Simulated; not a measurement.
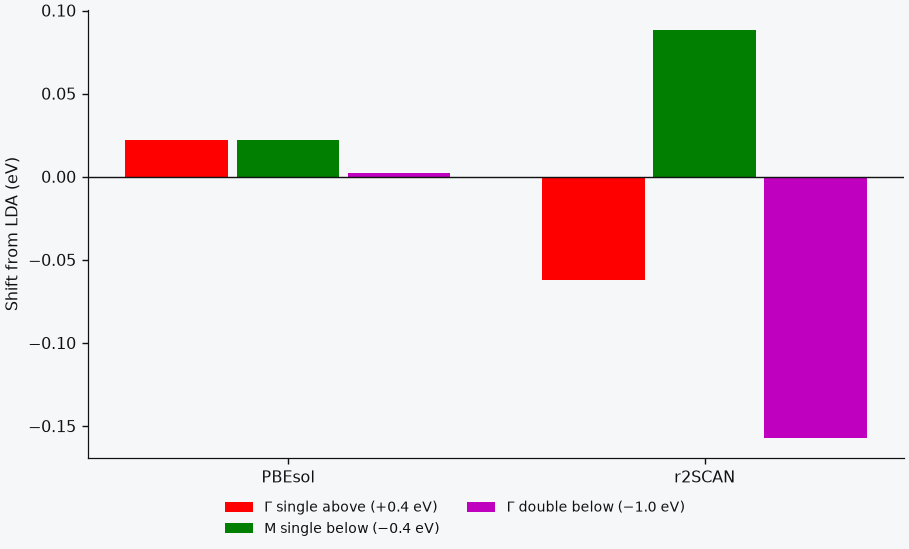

Levels near the Fermi level of NiAs-type RhTe, space group P6_3/mmc, 4 atoms in the cell (a = 3.990 Å, c = 5.660 Å (hexagonal axes)), a metal, by three methods on one cell, as shifts from LDA. Each level is counted from the Fermi level of its run and named by k point, degeneracy (spin aside) and side; the legend gives its LDA energy.

Which method departs most from LDA, and how?

Answer. r2SCAN: it moves Γ single above by −0.06 eV, M single below by +0.09 eV and Γ double below by −0.16 eV. At these levels the other method stays within 0.02 eV of LDA.

| method | Γ single above (eV) | M single below (eV) | Γ double below (eV) |
| --- | --- | --- | --- |
| LDA | 0.36 | −0.36 | −1.02 |
| PBEsol | 0.39 | −0.34 | −1.01 |
| r2SCAN | 0.30 | −0.27 | −1.17 |

Settings. LDA: all-electron LAPW, 8×8×5 k mesh, Fermi-Dirac smearing of 0.05 eV. PBEsol: all-electron LAPW, 8×8×5 k mesh, Fermi-Dirac smearing of 0.05 eV. r2SCAN: all-electron LAPW, 8×8×5 k mesh, Fermi-Dirac smearing of 0.05 eV. No run carries moments or holds spin-orbit coupling.

Spin-orbit coupling is left out, which matters for Te. The Fermi levels are those of this mesh and smearing.

Wall times with 4 atoms in the input: LDA band structure, 39 s; PBEsol band structure, 39 s; r2SCAN band structure, 44 s. They ran on 2 threads of Arm Neoverse V1. Each time covers all that its run computed. The hosts were shared, so the times are rough. The program was a development build.
